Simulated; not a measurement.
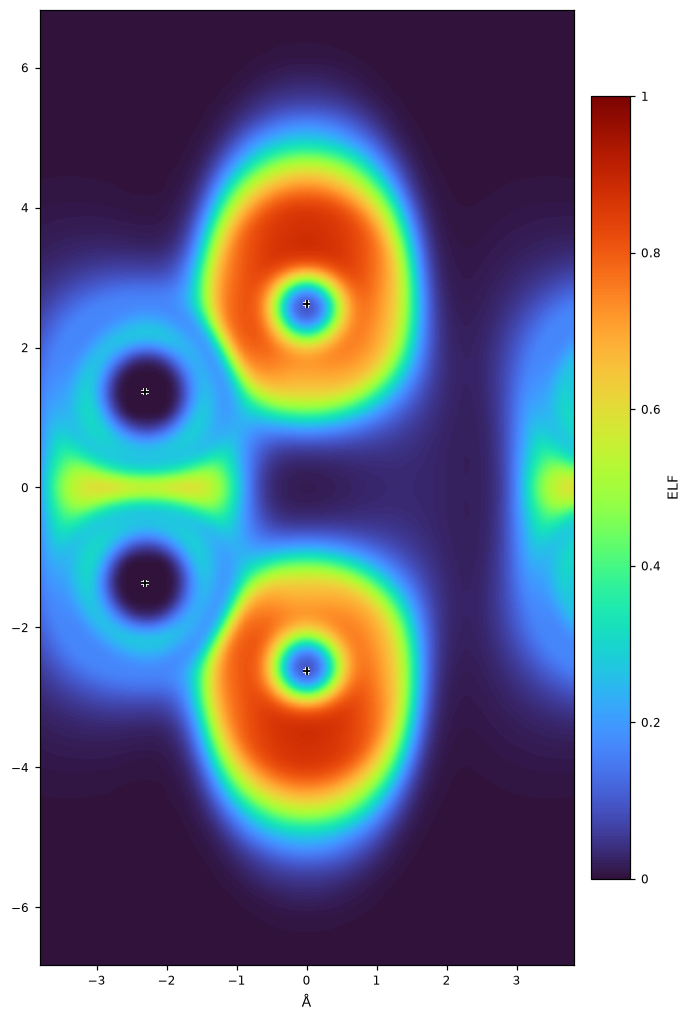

The electron localisation function on a plane through atoms (crosses mark nuclei in the plane).

All numbers below come from DFT PBE, scalar-relativistic, plane waves, PAW.

Candidates:
A. InSe, a = 4.00 Å, b = 4.00 Å, c = 34.56 Å, α = 90.00°, β = 90.00°, γ = 120.00°. 
B. NbN, a = 4.42 Å, b = 4.42 Å, c = 4.42 Å, α = 90.00°, β = 90.00°, γ = 90.00°. Space group Fm-3m.
C. ScAl$_{3}$N$_{4}$, a = 6.46 Å, b = 6.48 Å, c = 10.18 Å, α = 90.07°, β = 90.04°, γ = 119.84°. Space group P1; a generated structure, not necessarily the stable one.

> Which system is this?

Candidate A: InSe on the (110) plane of the calculation cell, a cut from vacuum to vacuum, which holds Se and In. In–Se (2.63 Å): the ELF is about 0.50 at the midpoint. In–In (2.74 Å): the ELF reaches about 0.55 near the midpoint.

Timing: 3 timed runs behind this (inputs of 2 to 32 atoms) took 10 s to 5.4 min of wall time each, on 4 to 8 threads of Intel Xeon Platinum 8259CL (Skylake/Cascade Lake). The hosts were shared with other jobs. The program was a development build.
